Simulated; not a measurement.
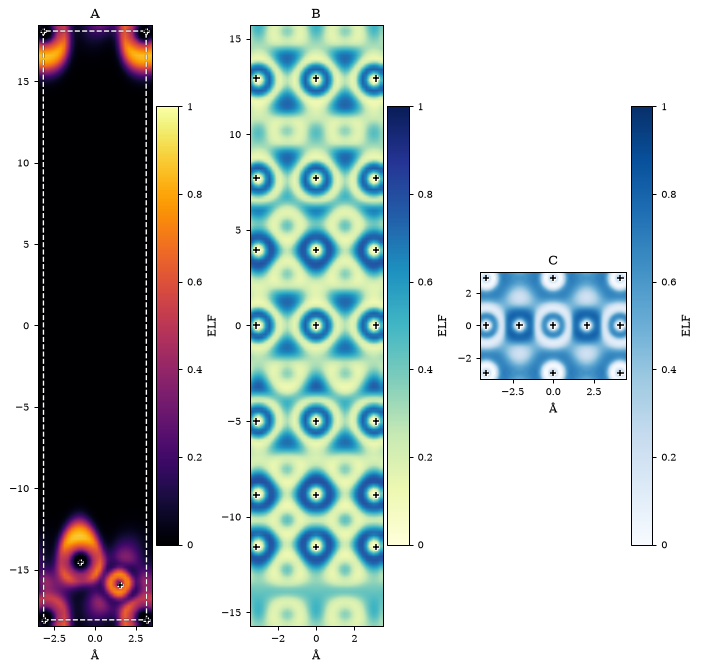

The ELF of 3 systems, each on a plane through atoms (crosses mark nuclei in the plane).

Method: DFT PBEsol, scalar-relativistic, plane waves, PAW.

System 1: Te2Mo, the (010) plane of the conventional cell. Space group P2₁/m; a cell that goes back to a database of computed crystals (as listed there, or changed since), not necessarily the ambient phase; computed without spin polarisation.

System 2: Ta4C3, the (100) plane of the conventional cell. Space group R3m; a cell that goes back to a database of computed crystals (as listed there, or changed since), not necessarily the ambient phase; not relaxed (largest force 0.3 eV/Å); computed pressure about −5 GPa in this cell.

System 3: Ti3AlC, the (101) plane of the conventional cell. Space group Pm-3m; a cell that goes back to a database of computed crystals (as listed there, or changed since), not necessarily the ambient phase; computed without spin polarisation.

```xyz
5
Lattice="4.1439 0.0000 0.0000 0.0000 4.1439 0.0000 0.0000 0.0000 4.1439" Properties=species:S:1:pos:R:3 pbc="T T T"
Ti    2.0719    2.0719    0.0000
Ti    2.0719    0.0000    2.0719
Ti    0.0000    2.0719    2.0719
Al    0.0000    0.0000    0.0000
C     2.0719    2.0719    2.0719
```

Question: Match each panel to its system.

Answer: Panel A is system 1, Te2Mo: the plane holds Te and Mo. Te–Mo (2.70 Å): the ELF is about 0.45 at the midpoint. Panel B is system 2, Ta4C3: the plane holds Ta and C. Panel C is system 3, Ti3AlC: the plane holds Ti, Al and C. Ti–C (2.07 Å): the ELF peaks at about 0.75 in the valence shell of C, 0.6 Å from its nucleus, and is about 0.20 at the midpoint.

Wall times: PBEsol single point (7 atoms), 92 s; PBEsol cell relaxation (2 runs, 5 to 6 atoms), 37 s to 3.6 min each. They ran on 2 threads of various AMD EPYC and Intel Xeon processors. Launch command of the longest: `dft run input.yaml --threads 2 --pin off --max-ram 7168MiB --backend cpu --events-out ev --progress --plain --runs-dir out`. Each time covers all that its run computed. The hosts were shared, and the program was a development build.
